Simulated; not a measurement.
# K2Se: band-structure calculation

K2Se (Fm-3m, 3 atoms in the cell), computed with DFT, PBE, all-electron LAPW, scalar-relativistic, no spin polarisation.

The structure derives from an entry of the Crystallography Open Database. Figures and captions count atoms from 1; the log counts them from 0 in places.

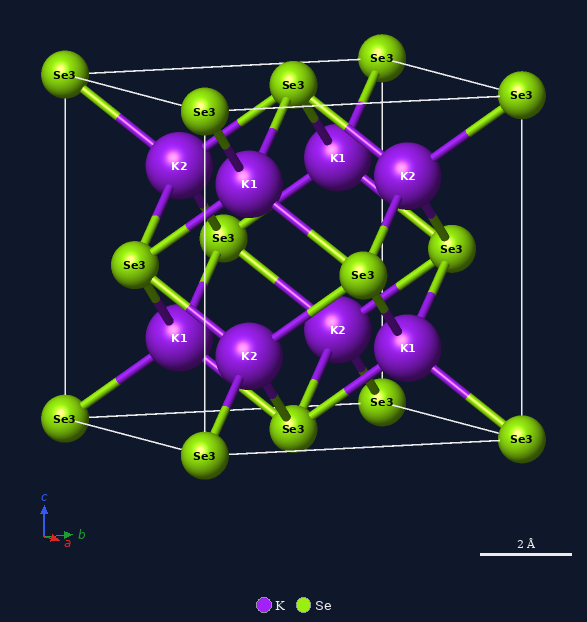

*The input geometry (ball-and-stick view of the cell 4 times as large as that of the calculation, set on its symmetry axes, seen slightly off an axis; atoms are numbered from 1 in the order of the input).*

Near neighbours in the crystal (not all of them lie inside the picture): K has 4 Se at 3.32 Å; Se has 8 K at 3.32 Å.

Summary:

```tsv
quantity	value
outcome	converged
space group (tolerance 0.01 Å)	Fm-3m (225)
electrons in bands	42
free energy	−98898.2212 eV
Fermi energy	4.326 eV
gap on the k-point mesh	2.15 eV
pressure	0.46 GPa
largest force (length of the vector)	under 0.001 eV/Å
hardware	1 thread of Arm Neoverse V2, 24 GiB of memory available, shared host
wall time	19 s
peak memory	0.27 GiB
```

The input:
```yaml
crystal:
  lattice:
    - [0.0, 3.838, 3.838]
    - [3.838, 0.0, 3.838]
    - [3.838, 3.838, 0.0]
  atoms:
    - { symbol: K, position: [0.25, 0.25, 0.25] }
    - { symbol: K, position: [0.75, 0.75, 0.75] }
    - { symbol: Se, position: [0.0, 0.0, 0.0] }
kpoints:
  mp_grid: { grid: [6, 6, 6] }
  band_path:
    path:
      - [0.0, 0.0, 0.0]
      - [0.5, 0.0, 0.5]
      - [0.625, 0.25, 0.625]
      - [0.375, 0.375, 0.75]
      - [0.0, 0.0, 0.0]
      - [0.5, 0.5, 0.5]
      - [0.5, 0.25, 0.75]
      - [0.5, 0.0, 0.5]
    npoints: 14
scf:
  occupations: { method: fermi_dirac, width: 0.03 }
hamiltonian:
  xc: pbe
  pseudopotentials: { kind: all_electron, lapw: { basis_error: 0.001 } }
output:
  forces: true
  stress: true
  eigenvalues: true
  fatbands: true
  populations: true
  dos: { projected: true, de: 0.2, e_range: [-14, 8] }
```

Command:
```bash
dft run input.yaml --threads 1 --pin off --max-ram 4096MiB --backend cpu --events-out ev --progress --plain --runs-dir out
```

What the program printed:
```
K: projections on atomic orbitals take those of the free atom 1s2 2s2 2p6 3s2 3p6 4s1, of charge +0.00 (hamiltonian.pseudopotentials.projection_atoms)
Se: projections on atomic orbitals take those of the free atom 1s2 2s2 2p6 3s2 3p6 3d10 4s2 4p4, of charge +0.00 (hamiltonian.pseudopotentials.projection_atoms)
LAPW: plane waves up to 5.748 Å⁻¹, error target 1.0e-3 eV per atom; small_component_spin mean_spin; K in spheres of 1.670 Å, 9 of its electrons in bands, Dirac shells []; Se in spheres of 1.654 Å, 24 of its electrons in bands, Dirac shells [] (how accurate: hamiltonian.pseudopotentials.lapw.basis_error, Limitations)
Engine: dft, aarch64-unknown-linux-gnu
Pseudopotentials: kind: all_electron
Pseudopotential: K, LAPW, valence charge 9, lapw/all_electron/scalar/gaussian/K, Koelling and Harmon's equation, gaussian nucleus
Pseudopotential: Se, LAPW, valence charge 24, lapw/all_electron/scalar/gaussian/Se, Koelling and Harmon's equation, gaussian nucleus
Functional definition: PBE
  parameter kappa = 0.804
  parameter beta = 0.06672455060314922
  exchange = pbe_x(kappa = kappa, mu = beta*pi^2/3)
  correlation = pbe_c(beta = beta)
Crystal: 3 atoms, lattice volume = 113.069 Å³
Basis set: ecut = 125.89590743623575 eV, 339 PW (Γ), exchange–correlation at level 2
Bands: 26, of which v1, the nominal top of the filled ones, is band 21 counted from 1 (20 counted from 0)
Symmetry: 48 space group operations
Space group: Fm-3m (ITA 225), of the structure as read, at distance tolerance 4.8e-5 Å
k-points: 16 of 216
Non-local potential: K, projectors of the file, none
Non-local potential: Se, projectors of the file, none
Initial density: superposition of atomic densities (chi_scale 0.1, normalization cell, long waves kept (reshape's long-wave potential 0.00 eV rms))
Initial wavefunctions: plane waves of lowest kinetic energy (no species holds an atomic orbital)
Functional: x = pbe(κ = 0.804, μ = 0.2195149727645171), c = pbe(β = 0.06672455060314922)
iter 1 solved again at ethr=5.75e-3 eV; its pass at ethr=1.00e-1 eV (dr2=2.41e0 eV) is discarded
SCF iter   1: F=—  HF=-98899.260981 eV  |F-HF|=—  |Δ(HF+E_count)|=         —  Δρ=2.41e-2  dr2=2.41e0  ethr=5.75e-3  ⟨swp⟩=2.0  Hψ=2742  notcnv=0
preconditioner: auto → none  [insulator: Δε(μ)=3.386 eV  Ē_g=14.380 eV  σ=0.030 eV  W_gap=1.00  n_scr=14 (ndim 8)  ℏωp=15.6 eV  f_vac=0.051  D(μ)=0.00/eV (n_scr^D=0)  ε∞_Penn≈2.2]
iter 2 solved again at ethr=5.71e-5 eV; its pass at ethr=5.74e-3 eV (dr2=2.40e-2 eV) is discarded
SCF iter   2: F=—  HF=-98898.287121 eV  |F-HF|=—  |Δ(HF+E_count)|=   9.74e-1  Δρ=4.37e-3  dr2=2.40e-2  ethr=5.71e-5  ⟨swp⟩=2.1  Hψ=2377  notcnv=0
SCF iter   3: F=—  HF=-98898.211110 eV  |F-HF|=—  |Δ(HF+E_count)|=   7.60e-2  Δρ=3.36e-3  dr2=4.81e-2  ethr=5.70e-5  ⟨swp⟩=3.0  Hψ=1530  notcnv=0
SCF iter   4: F=—  HF=-98898.219893 eV  |F-HF|=—  |Δ(HF+E_count)|=         —  Δρ=8.16e-4  dr2=2.49e-3  ethr=5.70e-5  ⟨swp⟩=3.0  Hψ=1467  notcnv=0
the basis was enlarged: its passes take 244.4 KiB over the memory plan, 1 of 1 planned eigensolver slots
SCF iter   5: F=—  HF=-98898.221020 eV  |F-HF|=—  |Δ(HF+E_count)|=   1.13e-3  Δρ=1.52e-4  dr2=5.15e-5  ethr=5.93e-6  ⟨swp⟩=3.0  Hψ=1468  notcnv=0
SCF iter   6: F=—  HF=-98898.221231 eV  |F-HF|=—  |Δ(HF+E_count)|=   2.11e-4  Δρ=3.49e-5  dr2=5.23e-6  ethr=1.23e-7  ⟨swp⟩=3.0  Hψ=1440  notcnv=0
SCF iter   7: F=—  HF=-98898.221234 eV  |F-HF|=—  |Δ(HF+E_count)|=   3.06e-6  Δρ=1.07e-5  dr2=4.93e-7  ethr=1.25e-8  ⟨swp⟩=3.0  Hψ=1389  notcnv=0
SCF iter   8: F=-98898.221235 eV  HF=-98898.221234 eV  |F-HF|=2.13e-8  |Δ(HF+E_count)|=   3.62e-8  Δρ=1.32e-6  dr2=4.92e-9  ethr=1.17e-9  ⟨swp⟩=3.0  Hψ=1384  notcnv=0
SCF 1 converged in 8 iterations: F = -98898.221235 eV  dr2 = 4.92e-9
NSCF: frozen V_eff on 99 k-points
SCF converged after 8 iterations
Free energy (F): -98898.221235 eV
Harris-Foulkes:  -98898.221234 eV  (|F-HF|=2.13e-8)
Internal energy: -98898.221235 eV  (E = F + TS)
E sigma→0 (E₀):  -98898.221235 eV
Fermi energy:    4.325832 eV
--- Per-component energies (eV) ---
  E_band       = -1885.461899
  E_kinetic    = 100691.666074
  E_xc         = -4217.835300
  E_electrostatic = -195372.052008  (all electrons and nuclei)
  E_smearing   = -0.000000  (= −TS)
  E_closure    = 0.000000  (closes the sum)
  E_atoms      = -98889.355647  (free atoms, spherical and without spin; not in F)
  Σ components = -98898.221235   (vs F -98898.221235, Δ=0.00e0)
  Basis errors (estimates in eV, not in F): energy 4.0e-4 per atom: plane waves 3.6e-4 (2.0e-4 summed), levels above the bands 1.0e-83, relativity 3.1e-8, radial functions 4.3e-5, core shells 1.4e-7; eigenvalues (radial functions only) 2.0e-6; not estimated: angular momenta, meshes, grids; target (lapw.basis_error) 1.0e-3; muffin-tin radii K 1.670 Å, Se 1.654 Å
--- Forces (eV/Å), atoms counted from 1 ---
  atom   1  K     -0.00000000    -0.00000000     0.00000000
  atom   2  K     -0.00000000    -0.00000000    -0.00000000
  atom   3  Se     0.00000000    -0.00000000     0.00000000
  max |Σ_I F_I| component: 1.27e-17 eV/Å
--- Stress (GPa, compression-positive) ---
        0.462753       0.000000      -0.000000
        0.000000       0.462753       0.000000
       -0.000000       0.000000       0.462753
  P = ⅓ Tr σ = 0.4628 GPa (4.628 kbar)
--- Band table (eV; the first three rows and the last of 16) ---
  k-point 0: bands = ["-201.9790", "-141.4445", "-141.4445", "-141.4445", "-41.6561", "-41.6561", "-41.6561", "-41.6544", "-41.6544", "-26.1586", "-26.1041", "-9.7345", "-9.7345", "-9.7345", "-9.5567", "-9.5567", "-9.5567", "-6.8405", "3.0464", "3.0464", "3.0464", "5.3335", "8.5036", "8.5036", "10.5081", "10.5081"]
  k-point 1: bands = ["-201.9790", "-141.4445", "-141.4445", "-141.4445", "-41.6561", "-41.6561", "-41.6561", "-41.6544", "-41.6544", "-26.1548", "-26.1076", "-9.7301", "-9.7240", "-9.7240", "-9.5893", "-9.5699", "-9.5699", "-6.7978", "2.8382", "3.0719", "3.0719", "5.8910", "8.5187", "8.5187", "9.9001", "10.4619"]
  k-point 2: bands = ["-201.9790", "-141.4445", "-141.4445", "-141.4445", "-41.6561", "-41.6561", "-41.6561", "-41.6544", "-41.6544", "-26.1445", "-26.1173", "-9.7270", "-9.6943", "-9.6943", "-9.6454", "-9.6051", "-9.6051", "-6.7169", "2.5966", "3.1227", "3.1227", "6.9081", "8.6211", "8.6211", "8.8054", "10.2525"]
  k-point 15: bands = ["-201.9790", "-141.4445", "-141.4445", "-141.4445", "-41.6561", "-41.6561", "-41.6561", "-41.6544", "-41.6544", "-26.1350", "-26.1259", "-9.8817", "-9.7932", "-9.7187", "-9.5934", "-9.5234", "-9.5119", "-6.6373", "2.6006", "2.9775", "3.1659", "6.7302", "8.4084", "9.0937", "9.6880", "9.9058"]
--- Löwdin populations: 3 sites ---
  site symbol       q [e]
     0      K     18.3112
     1      K     18.3112
     2     Se     35.2432
  spilling = 0.001866 (of n_electrons = 72.000000)
```

File populations.tsv:
```
# site	symbol	l	j	q
# orbitals = lowdin
# n_electrons = 72.000000
# spilling = 0.001866
# projection_atom_K: 1s2 2s2 2p6 3s2 3p6 4s1
# projection_atom_Se: 1s2 2s2 2p6 3s2 3p6 3d10 4s2 4p4
0	K	0_1S	-	1.999986
0	K	0_2S	-	1.999126
0	K	0_3S	-	1.973147
0	K	0_4S	-	0.349005
0	K	1_2P	-	5.999985
0	K	1_3P	-	5.989988
1	K	0_1S	-	1.999986
1	K	0_2S	-	1.999126
1	K	0_3S	-	1.973147
1	K	0_4S	-	0.349005
1	K	1_2P	-	5.999985
1	K	1_3P	-	5.989988
2	Se	0_1S	-	1.999997
2	Se	0_2S	-	1.999845
2	Se	0_3S	-	1.996761
2	Se	0_4S	-	1.867017
2	Se	1_2P	-	5.999999
2	Se	1_3P	-	5.999679
2	Se	1_4P	-	5.379976
2	Se	2_3D	-	9.999919
```

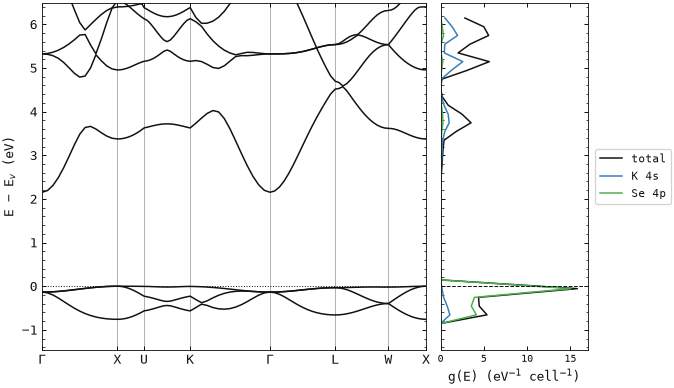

*Band structure along Γ–X–U–K–Γ–L–W–X and density of states (projected on atomic shells), with energies from the valence-band top.*

There is a gap of 2.15 eV on this path, indirect, from X to Γ.
